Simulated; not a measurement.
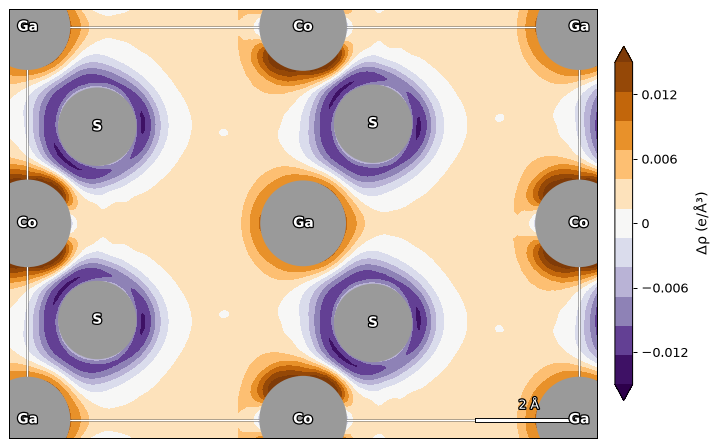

Ga₂CoS₄: difference of two self-consistent densities at the same geometry, ρ(LDA) − ρ(PBE), on the (110) plane of the conventional cell. Grey discs cover the cores, where the PAW densities can't be compared. Cores are masked to 0.8 Å (Ga), 0.8 Å (Co) and 0.7 Å (S).

Space group I-4; spin-polarised. The cell comes from a database of computed structures, not from a measurement.

Both runs: unnamed code, scalar-relativistic, plane waves and PAW, same cutoff, k-points and PAW files (made with PBE).

What differs between the two levels of theory?

Answer. Against PBE, and outside the masked cores, the largest gain lies at the edge of the masked core of Co, and the largest loss, 0.016 e/Å³, lies 0.8 Å from a sulfur nucleus. Bader charges are Ga +1.19, Co +0.81 and S −0.80 e with PBE and Ga +1.10, Co +0.70 and S −0.73 e with LDA. At this volume the pressure is 0 GPa with PBE and −6 GPa with LDA. The gap on the mesh is 0.57 eV with PBE and 0.15 eV with LDA. The integrated |spin density| goes from 3.0 to 3.0 μB in the cell of the calculation.

Run times: 2.1 min (LDA) and 2.1 min (base cell), on 2 threads of Arm Neoverse N1, with other jobs on the host.
